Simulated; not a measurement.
# Calculations on ZnSn$_{15}$S$_{32}$

Part 1: Relaxation

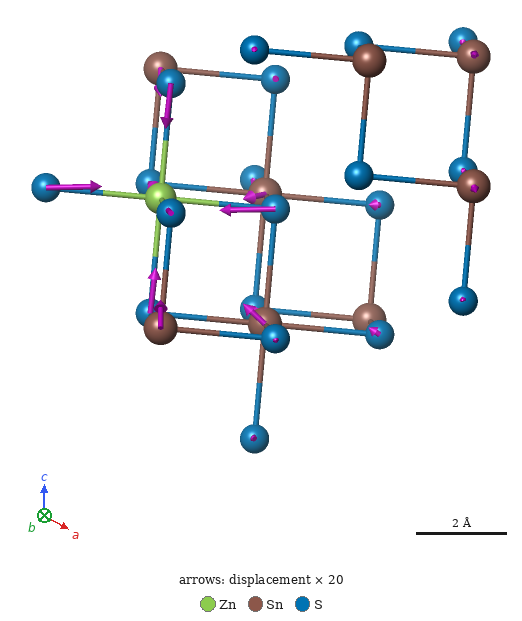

This is a relaxation of a defect cell of composition ZnSn₁₅S₃₂. The starting structure is drawn; purple arrows show the displacements, 20 times their true length.

The picture is a ball-and-stick view of the atoms within 5.8 Å of the atom that moves most (axes of the cell of the calculation), seen along the b axis.

Case: Zn on a Sn site (a), charge +0, atoms relaxed at the host's cell.

The calculation used DFT PBE, scalar-relativistic, plane waves, PAW. (plane-wave cutoff 420 eV; k-point mesh 2 × 2 × 2; occupations gaussian; smearing width 0.01 eV; mesh shifted by (0.5, 0.5, 0.5); no spin polarisation; atoms relaxed in a fixed cell; force threshold 0.025 eV/Å; at most 45 steps)

Atoms of which element are displaced furthest, and by how much?

Answer. Sulfur: up to 0.063 Å, against 0.041 Å for tin.

What did the optimiser do to the structure, and how much energy did it gain?

Answer. After 3 geometry steps the energy has fallen by 0.104 eV per cell of the calculation. The largest force component goes from 0.48 to 0.025 eV/Å. The largest moves, 0.063 Å, are those of S atoms. By element the largest moves are S 0.063 Å, Sn 0.041 Å. Zn stays in place. The lattice vectors keep their values. Near-neighbour distances that change, for instance: S–Zn 2.599 → 2.537 Å, S–Sn 2.599 → 2.570 Å, S–Sn 2.599 → 2.618 Å. Cost: 4 min on 4 threads of Intel(R) Xeon(R) Platinum 8259CL CPU @ 2.50GHz (Skylake/Cascade Lake), on a shared host, peak memory 6.1 GiB.

Part 2: Relaxation

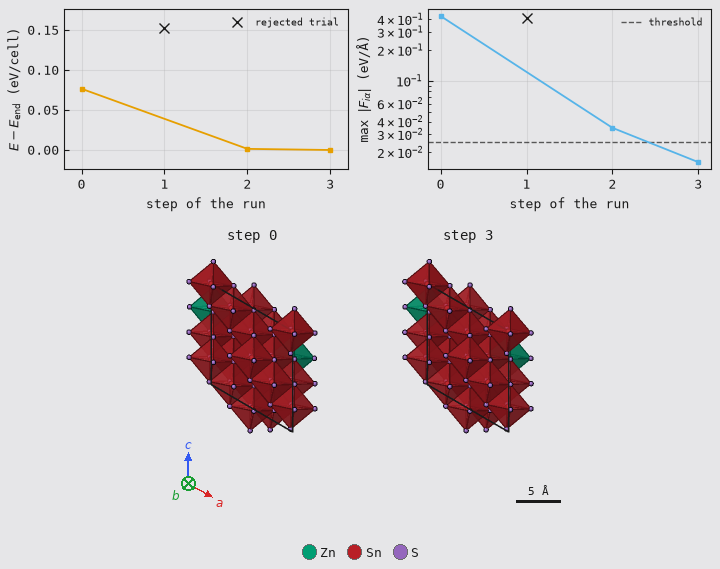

First and last geometry of a relaxation of a defect cell of composition ZnSn₁₅S₃₂ (cell charge −2), with the history of the run. Style: polyhedral. Shown: the cell of the calculation, along the b axis.

Case: Zn on a Sn site (a), charge -2, atoms relaxed at the host's cell.

All numbers below come from an electronic-structure code, DFT PBE, scalar-relativistic, plane waves, PAW. Set-up: plane-wave cutoff 420 eV; k-point mesh 2 × 2 × 2; occupations gaussian; smearing width 0.01 eV; mesh shifted by (0.5, 0.5, 0.5); no spin polarisation; atoms relaxed in a fixed cell; force threshold 0.025 eV/Å; at most 45 steps.

Question: Did the run converge, and what did it change?

Answer: It converged. Over 2 accepted moves (3 points after the start) the energy falls by 76.6 meV per cell of the calculation. The largest force component goes from 0.43 to 0.016 eV/Å. The line search rejected the trial step at point 1 of the run, counted from 0. The largest moves, 0.049 Å, are those of S atoms. Largest moves by element: S 0.049 Å, Sn 0.027 Å. Zn stays in place. The lattice vectors keep their values. Near-neighbour distances that change, for instance: S–Zn 2.551 → 2.600 Å, S–Sn 2.552 → 2.532 Å, S–Sn 2.629 → 2.647 Å, S–Sn 2.592 → 2.582 Å. Among the angles between lasting bonds that change: S–Sn–S 89.5° → 91.7°.

Limits of the set-up: the cell is charged, on a uniform background, and energies carry no finite-size correction.

Part 3: Defect

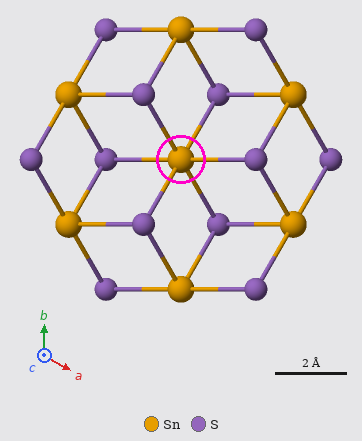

Perfect SnS₂. Style: ball-and-stick. Shown: the atoms within 4.6 Å of one point, in a slice 3.4 Å thick across the line of sight, along the c axis.

Computed with DFT PBE, scalar-relativistic, plane waves, PAW. Settings: plane-wave cutoff 420 eV; k-point mesh 2 × 2 × 2; occupations gaussian; smearing width 0.01 eV; mesh shifted by (0.5, 0.5, 0.5); collinear spin. The cell is small and the k-mesh coarse, so the numbers are rough. A uniform background neutralises the charged cell. The axes drawn are those of the host's conventional cell.

A tin atom is replaced by zinc at the ringed place, in charge state −1. The supercell has 48 sites, and the atoms are relaxed at the host's cell.

Question: Predict the relaxed surroundings of the defect.

Answer: In the host the Sn atom has 6 S at 2.60 Å; the Zn atom ends with 6 S at 2.55 to 2.56 Å. Of the host's atoms, a tin atom moves furthest from its site, by 0.06 Å.

The relaxed defect, seen from the same direction:

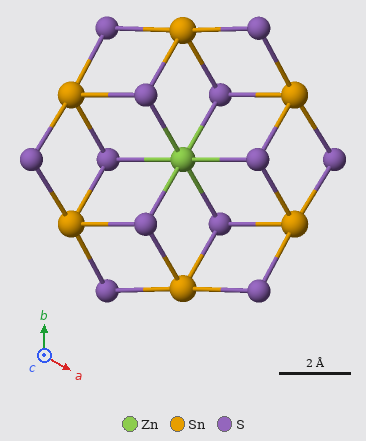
